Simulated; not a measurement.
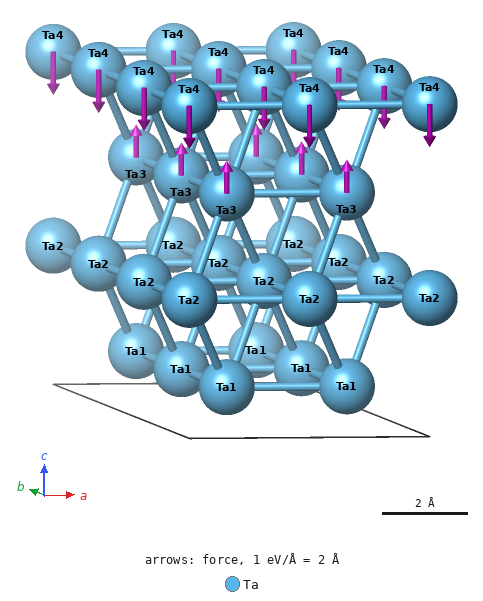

Starting geometry of a slab of composition Ta (cut from the Im-3m phase) with the computed forces as purple arrows. The picture is a ball-and-stick view of the 2 × 3 repeat of the cell, outlined in the plane, without the vacuum, seen slightly off an axis.

Case: clean slab, lower half held. The slab is the (1 1 0) face of Ta. 2 atoms are held fixed.

Method: DFT PBEsol, scalar-relativistic, plane waves, PAW.

The input:
```yaml
crystal:
  lattice:
    - [2.8410132457, 0.0, 0.0]
    - [-0.9470044152, 2.6785329753, 0.0]
    - [0.0, 0.0, 23.9590328043]
  atoms:
    - { symbol: Ta, position: [0.5, 0.5, 0.354772251] }
    - { symbol: Ta, position: [0.0, 0.0, 0.4515907503] }
    - { symbol: Ta, position: [0.5, 0.5, 0.5484092497] }
    - { symbol: Ta, position: [0.0, 0.0, 0.645227749] }
basis:
  ecutwfc: 420
kpoints:
  mp_grid: { grid: [11, 11, 1] }
hamiltonian:
  xc: pbesol
scf:
  occupations: { method: gaussian, width: 0.1 }
output:
  forces: true
  eigenvalues: true
  write_density: true
  write_potential: true
  elf: true
  volumetric_format: npy
relax:
  adjacent_minimum: "off"
  f_tol: 0.03
  max_steps: 70
  constraints: [{ sites: [0, 1] }]
efield:
  axis: 3
  dipole_correction: true
  ramp_width: 0.04
```

Run as
```bash
dft run input.yaml --threads 1 --pin off --max-ram 2560MiB --backend cpu --events-out ev --progress --plain --runs-dir out
```

Question: Is this structure relaxed? If not, where do the atoms go?

Answer: It isn't relaxed: the largest force vector, on Ta4, is 0.52 eV/Å. The final displacements follow the starting forces only in part (cosine between the two patterns 0.75). After 3 accepted moves (4 points after the start) the energy has fallen by 29.0 meV per cell of the calculation. The largest force component left free by the constraints goes from 0.52 to 0.00069 eV/Å. The line search rejected the trial step at point 1 of the run, counted from 0. Ta4 moves most: 0.11 Å along the normal (−c). The lattice vectors keep their values. Some distances before and after: Ta3–Ta4 2.841 → 2.759 Å, Ta3–Ta4 (another image) 3.281 → 3.210 Å, Ta2–Ta3 2.841 → 2.834 Å, Ta2–Ta3 (another image) 3.281 → 3.275 Å. Bond angles that change, for instance: Ta3–Ta4–Ta3 70.5° → 73.0°. Cost: 49 s on 1 thread of Intel(R) Xeon(R) 6975P-C (Granite Rapids) (shared host), peak memory 0.54 GiB.
